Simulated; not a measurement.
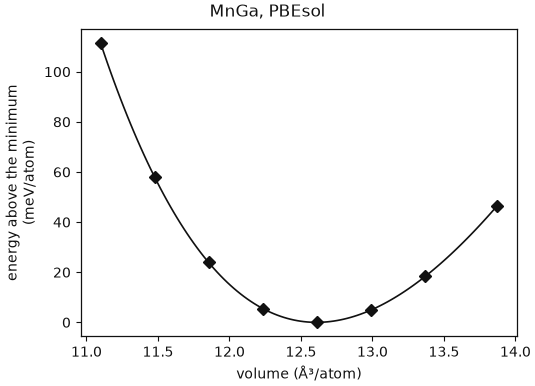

Plotted: energy above the minimum against volume for MnGa, space group P-6m2 (No. 187).

The given structure:
```xyz
2
Lattice="2.6887 0.0000 0.0000 -1.3444 2.3285 0.0000 0.0000 0.0000 4.0287" Properties=species:S:1:pos:R:3 pbc="T T T"
Mn    0.0000    0.0000    0.0000
Ga    0.0000    1.5523    2.0143
```

Computed with an electronic-structure code: third-order Birch-Murnaghan fit to density functional energies at scaled volumes of the given relaxed cell, shape and atoms relaxed at each volume (as far as symmetry leaves them free); energies count from the fitted minimum; plane waves with PAW datasets, Γ-centred k mesh. Level: PBEsol, collinear spin. The state reached is ferromagnetic.

wave cutoff 420 eV; k mesh 18×18×10; occupations Gaussian; smearing width 0.1 eV.

From this curve and the settings, what does the calculation give for the pressure and largest moment at the same points?

The pressure falls from 27.36 GPa at volume 11.098 Å³/atom to −9.40 GPa at 13.872 Å³/atom, and changes sign near 12.61 Å³/atom. The largest moment rises from 1.36 μB at volume 11.098 Å³/atom to 2.26 μB at 13.872 Å³/atom.

```
volume (Å³/atom)  pressure (GPa)  largest moment (μB)
          11.098           27.36                 1.36
          11.476           18.36                 1.42
          11.855           10.95                 1.50
          12.233            4.90                 1.60
          12.611           -0.01                 1.72
          12.990           -4.00                 1.85
          13.368           -7.26                 1.97
          13.872           -9.40                 2.26
```

Wall time of the runs with 2 atoms in the input, where recorded: PBEsol fixed-volume relaxation (7 runs), 68 s to 1.8 min each; PBEsol cell relaxation, 2.3 min. They ran on one thread of Arm Neoverse V2. Launch command: `dft run input.yaml --threads 1 --pin off --max-ram 2560MiB --backend cpu --events-out ev --progress --plain --runs-dir out`. This isn't a like-for-like benchmark. The hosts were shared with other jobs. The program was a development build.
